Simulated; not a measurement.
## Electronic structure of SnSe in real space

Input

```
crystal:
  lattice:
    - [0.0, 3.01, 3.01]
    - [3.01, 0.0, 3.01]
    - [3.01, 3.01, 0.0]
  atoms:
    - { symbol: Sn, position: [0.0, 0.0, -0.0469838393] }
    - { symbol: Se, position: [0.5, 0.5, 0.5] }
basis:
  ecutwfc: 420
kpoints:
  mp_grid: { grid: [8, 8, 8] }
hamiltonian:
  xc: lda
scf:
  occupations: { method: gaussian, width: 0.05 }
output:
  forces: true
  stress: true
  eigenvalues: true
  write_density: true
  write_potential: true
  elf: true
  volumetric_format: npy
```

Launched as:

```sh
dft run input.yaml --threads 1 --pin off --max-ram 2560MiB --backend cpu --events-out ev --progress --plain --runs-dir out
```

Below, planes, directions and counts refer to the conventional cell (a = 4.26 Å, b = 6.02 Å, c = 4.26 Å, α = 90.00°, β = 90.00°, γ = 90.00°).

Space group Imm2; changed on purpose from its base cell (atom 1 (Sn) moved by (-0.200, +0.000) A along [1 1 0] and z); computed pressure about −3 GPa in this cell.

The calculation used DFT LDA, scalar-relativistic, plane waves, PAW.

The density is the valence pseudo-density of a PAW calculation; it isn't the true density close to the nuclei.

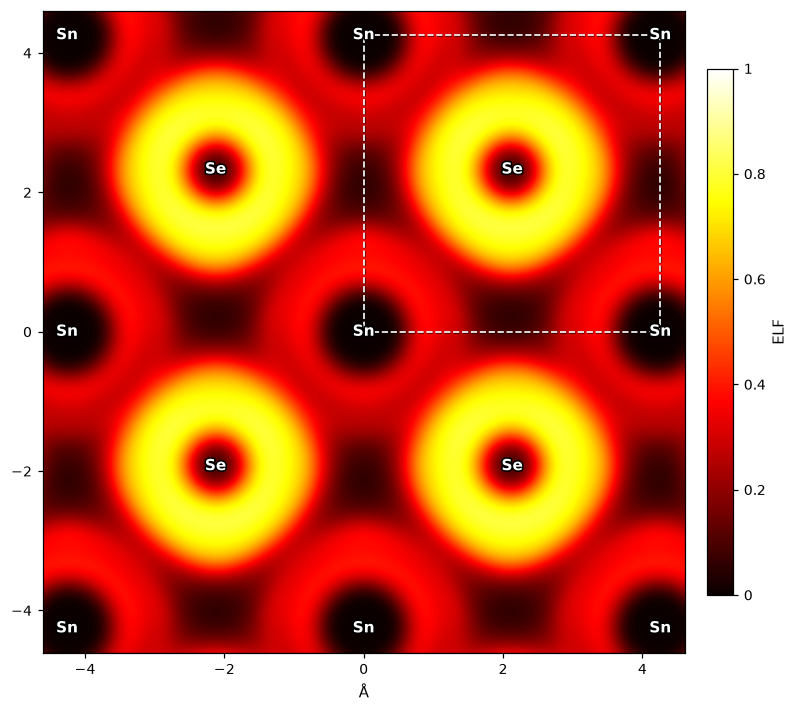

Figure 1. ELF on the (010) plane of the conventional cell.

### Interpret the plot.

- Atoms in the plane: Sn and Se.
- Sn–Se (2.87 Å): the ELF is about 0.45 at the midpoint and 0.30 at its lowest between the atoms.
- Sn–Se (3.15 Å): the ELF is about 0.30 at the midpoint.

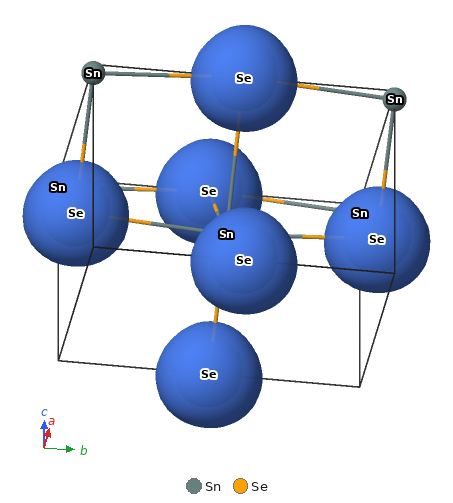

Figure 2. Isosurface of the electron localisation function at 0.75 (blue), seen at an oblique angle. Core shells and regions of very low density are left out. Sticks mark near contacts.

### Identify the bonds, lone pairs and shells in this picture.

At this value the surface marks out two regions wrapped around Se (the valence shell of each), counted in one cell of 4 atoms. Regions shared between cells count once. Profiles from the grid: Sn–Se (3.02 Å): the ELF is about 0.40 at the midpoint.

### Does the calculation give a band gap?

It is gapped, with a Kohn–Sham gap of 0.53 eV at the computed k-points (the band edges may lie off the mesh, which would make the gap smaller).

Run time: the LDA single point behind this (2 atoms in its input) took 9.4 s (wall time) on one thread of Intel Xeon Platinum 8375C (Ice Lake), with a peak memory of 0.45 GiB. The host was shared, so the time is rough. The program was a development build.
